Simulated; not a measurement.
**Mo$_{2}$SeS$_{3}$: density, localisation and related maps**

Input file:

```
crystal:
  lattice:
    - [3.1720957741, 0.0, 0.0]
    - [-1.5860478871, 2.7471155236, 0.0]
    - [0.0, 0.0, 12.7049690012]
  atoms:
    - { symbol: Mo, position: [0.3333333333, 0.6666666667, 0.7478901199] }
    - { symbol: Mo, position: [0.0, 0.0, 0.2567959537] }
    - { symbol: Se, position: [0.3333333333, 0.6666666667, 0.122058866] }
    - { symbol: S, position: [0.0, 0.0, 0.8697494943] }
    - { symbol: S, position: [0.0, 0.0, 0.6258852675] }
    - { symbol: S, position: [0.3333333333, 0.6666666667, 0.3776202885] }
kpoints:
  mp_grid: { grid: [12, 12, 2] }
hamiltonian:
  xc: r2scan
  dispersion: rvv10
scf:
  occupations: { method: fermi_dirac, width: 0.03 }
relax:
  f_tol: 0.01
  cell: {}
  max_steps: 120
output:
  write_density: true
  write_potential: true
  elf: true
  volumetric_format: npy
```

Launched as:

```sh
dft run input.yaml --threads 2 --pin off --max-ram 2211MiB --backend cpu --events-out ev --progress --plain --runs-dir out
```

Below, planes, directions and counts refer to the conventional cell (a = 3.20 Å, b = 3.20 Å, c = 12.60 Å, α = 90.00°, β = 90.00°, γ = 120.00°).

The fields are those of the run's last geometry, not of the input's.

Space group P3m1; a structure from a database of computed crystals, not necessarily the ambient phase; started from the database structure prototype, which need not be the ambient phase; computed without spin polarisation.

Theory: DFT, r2SCAN+rVV10, plane waves, PAW.

Core electrons are frozen (PAW), and the valence fields are smoothed inside the atomic spheres.

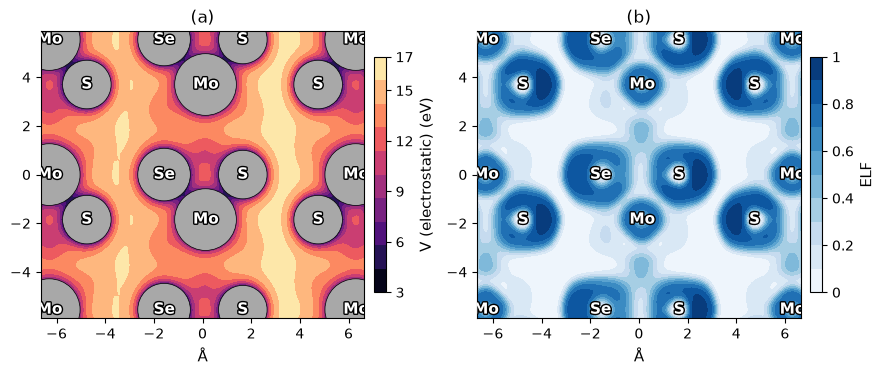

Figure 1. (a) electrostatic potential (local pseudopotential plus Hartree) felt by an electron; (b) electron localisation function on the (110) plane of the conventional cell. Grey discs cover the atomic cores in the potential map.

Q: Describe what can be read from this map.

A:
- Atoms in the plane: Mo, Se and S.
- Mo–S (2.40 Å): the ELF peaks at about 0.85 in the valence shell of S, 0.8 Å from its nucleus, and is about 0.45 at the midpoint.
- Mo–Se (2.52 Å): the ELF is about 0.50 at the midpoint.
- The features right at Mo lie inside the PAW spheres, where the map follows smoothed inner orbitals and isn't to be read closely.
- Outside the cores the potential energy rises away from the atoms and is highest about 1.9 Å from the nearest atoms; its zero is arbitrary.

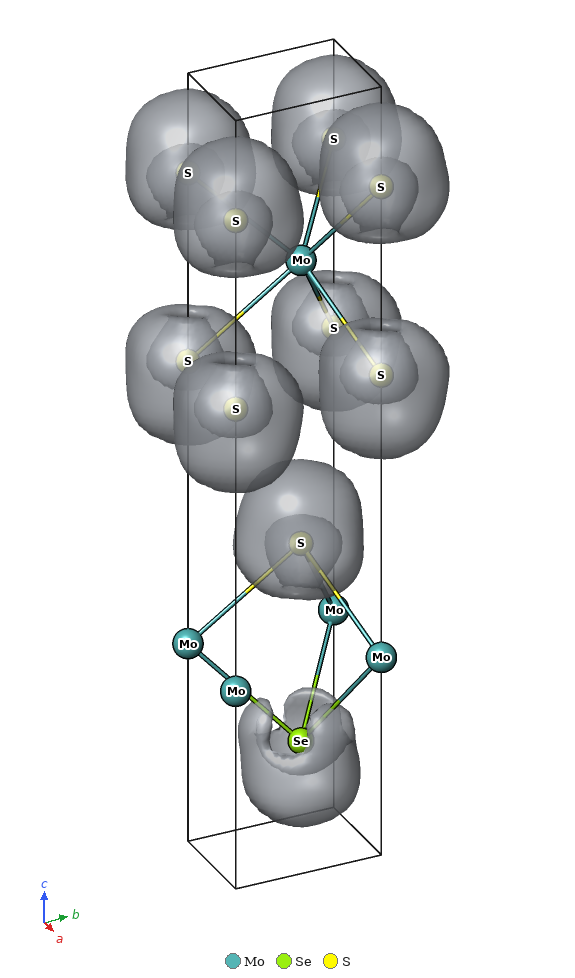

Figure 2. Isosurface of the ELF at 0.75 (grey), seen slightly off an axis. Core shells and regions of very low density are left out. Sticks mark near contacts.

Q: Describe the localisation domains.

A: The surface consists of three regions wrapped around S (the valence shell of each) and one region wrapped around Se (its valence shell), counted in one cell of 6 atoms. Any copies at cell faces, edges or corners count once.

Q: Metal or insulator at this level of theory?

A: It is gapped, with a Kohn–Sham gap of 0.81 eV on the k-point mesh, an upper bound to the gap of this method.

Time and hardware: a run of the r2SCAN+rVV10 relaxation behind this (6 atoms in its input) took 3.3 min (wall time) on 2 threads of Arm Neoverse V1, with a peak memory of 0.77 GiB. The host was shared, so the time is rough. The program was a development build.
